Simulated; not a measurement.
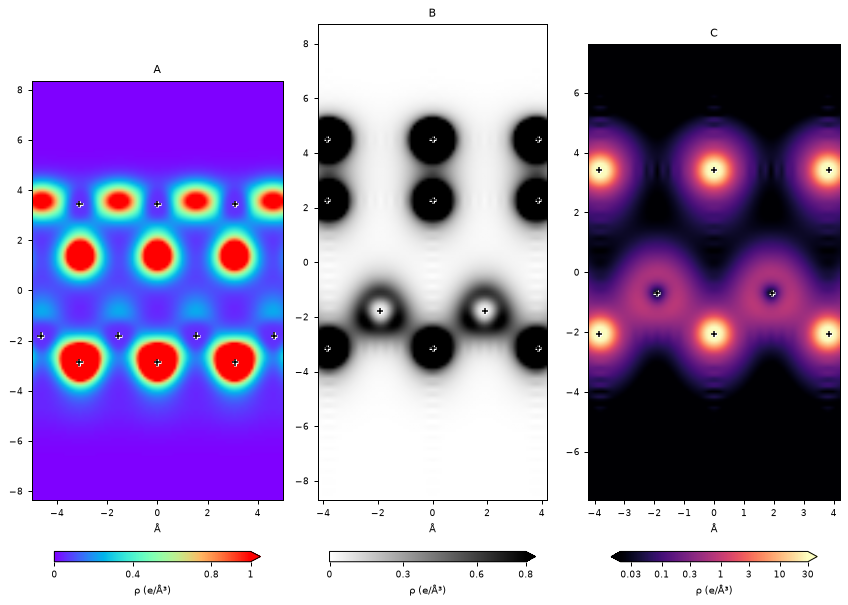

The valence charge density (pseudo) of 3 systems, each on a plane through atoms (crosses mark nuclei in the plane).

The calculation used an electronic-structure code, DFT r2SCAN, scalar-relativistic, plane waves, PAW.

System 1: AlN (slab), the (010) plane of the calculation cell, a cut from vacuum to vacuum. Relaxed with some atoms or directions held in place (force components of up to 1.8 eV/Å remain).

```cif
data_structure
_symmetry_space_group_name_H-M 'P 1'
_symmetry_Int_Tables_number 1
_cell_length_a 3.1067
_cell_length_b 5.8682
_cell_length_c 25.3985
_cell_angle_alpha 90.000
_cell_angle_beta 90.000
_cell_angle_gamma 105.349
_cell_volume 446.51
loop_
_atom_site_label
_atom_site_type_symbol
_atom_site_fract_x
_atom_site_fract_y
_atom_site_fract_z
_atom_site_occupancy
Al1 Al 0.88120 0.76240 0.33467 1
Al2 Al 0.15004 0.30008 0.35020 1
N1 N 0.73353 0.46705 0.37023 1
N2 N 0.00236 0.00472 0.38576 1
Al3 Al 0.49422 0.98845 0.42786 1
Al4 Al 0.76306 0.52612 0.44339 1
N3 N 0.34655 0.69309 0.46342 1
N4 N 0.61538 0.23077 0.47895 1
Al5 Al 0.10533 0.21068 0.52264 1
Al6 Al 0.37487 0.74977 0.53884 1
N5 N 0.95763 0.91530 0.55540 1
N6 N 0.22762 0.45533 0.57121 1
Al7 Al 0.71357 0.42724 0.61464 1
Al8 Al 0.98245 0.96498 0.63433 1
N7 N 0.56331 0.12671 0.64009 1
N8 N 0.83314 0.66684 0.66287 1
```

System 2: GaP (slab), the (100) plane of the calculation cell, a cut from vacuum to vacuum. Relaxed with some atoms or directions held in place (force components of up to 0.7 eV/Å remain).

```cif
data_structure
_symmetry_space_group_name_H-M 'P 1'
_symmetry_Int_Tables_number 1
_cell_length_a 3.8541
_cell_length_b 3.8541
_cell_length_c 23.8131
_cell_angle_alpha 90.000
_cell_angle_beta 90.000
_cell_angle_gamma 90.000
_cell_volume 353.72
loop_
_atom_site_label
_atom_site_type_symbol
_atom_site_fract_x
_atom_site_fract_y
_atom_site_fract_z
_atom_site_occupancy
P1 P 0.00000 0.50000 0.35695 1
Ga1 Ga 0.50000 0.50000 0.41417 1
P2 P 0.50000 0.00000 0.47139 1
Ga2 Ga 0.00000 0.00000 0.52697 1
P3 P 0.00000 0.50000 0.58617 1
Ga3 Ga 0.50000 0.50000 0.64507 1
```

System 3: Ga3NiP3 (slab), the (100) plane of the calculation cell, a cut from vacuum to vacuum. Relaxed with some atoms or directions held in place (force components of up to 0.6 eV/Å remain); spin-polarised.

```yaml
crystal:
  lattice:
    - [3.85409, 0.00000, 0.00000]
    - [0.00000, 3.85409, 0.00000]
    - [0.00000, 0.00000, 25.81312]
  atoms:
    - { symbol: P, position: [0.00000, 0.50000, 0.32929] }
    - { symbol: Ga, position: [0.50000, 0.50000, 0.38208] }
    - { symbol: P, position: [0.50000, 0.00000, 0.43487] }
    - { symbol: Ga, position: [0.00000, 0.00000, 0.48557] }
    - { symbol: P, position: [0.00000, 0.50000, 0.54110] }
    - { symbol: Ga, position: [0.50000, 0.50000, 0.59221] }
    - { symbol: Ni, position: [0.50000, 0.50000, 0.67905] }
```

### Which map belongs to which system?

Panel A is system 1, AlN: the plane holds N and Al. Al–N (1.89 Å): the density is about 0.68 e/Å³ at the midpoint. Panel B is system 3, Ga3NiP3: the plane holds Ga, P and Ni. Ga–Ni (2.24 Å): the density is about 0.55 e/Å³ at the midpoint. Panel C is system 2, GaP: the plane holds Ga and P. Ga–P (2.36 Å): ρ is about 0.54 e/Å³ halfway.

Run times: 3 timed runs behind this (r2SCAN relaxation; inputs of 6 to 16 atoms) took 98 s to 4.5 min of wall time each, on 2 threads of Arm Neoverse V2 or Intel Xeon 6975P-C (Granite Rapids). Launch command: `dft run input.yaml --threads 2 --pin off --max-ram 5120MiB --backend cpu --events-out ev --progress --plain --runs-dir out`. The hosts were shared, so the times are rough. The program was a development build.
